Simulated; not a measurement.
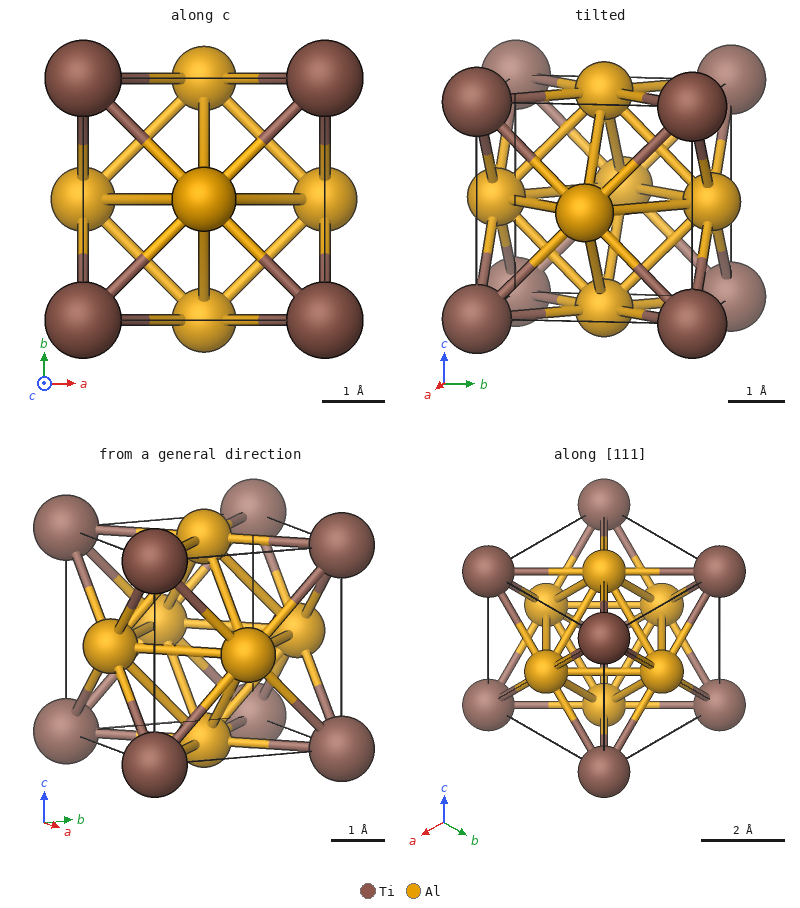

View along the c axis, slightly off an axis, from a general direction and along [111], drawn as a ball-and-stick model. The lines enclose the conventional unit cell; boundary atoms appear with their images.

Question: Work out the formula from the picture.

Answer: TiAl$_{3}$. The cell holds 1 Ti, 3 Al, counting shared atoms by their share.

Question: What kind of lattice is this?

Answer: Primitive cubic.

Question: State the space group and its number.

Answer: Pm-3m (No. 221), with Ti on 1a and Al on 3c.

Question: Give the prototype.

Answer: Cu₃Au (L1₂) type.

Question: What kind of network do the bonds form?

Answer: The bonds build a three-dimensional framework.

Its origin is a structure listed in the Materials Project. Earlier steps of the study, as a rule a relaxation of our own, may have changed the cell and positions, so they can lie some per cent off the listed ones. A calculation with the program used it as input.

Time and hardware: the r2SCAN single point behind this (12 atoms in its input) took 42 s of wall time on 2 threads of Intel Xeon Platinum 8259CL (Skylake/Cascade Lake), with a peak memory of 1.2 GiB. The host was shared, so the time is rough. The program was a development build.
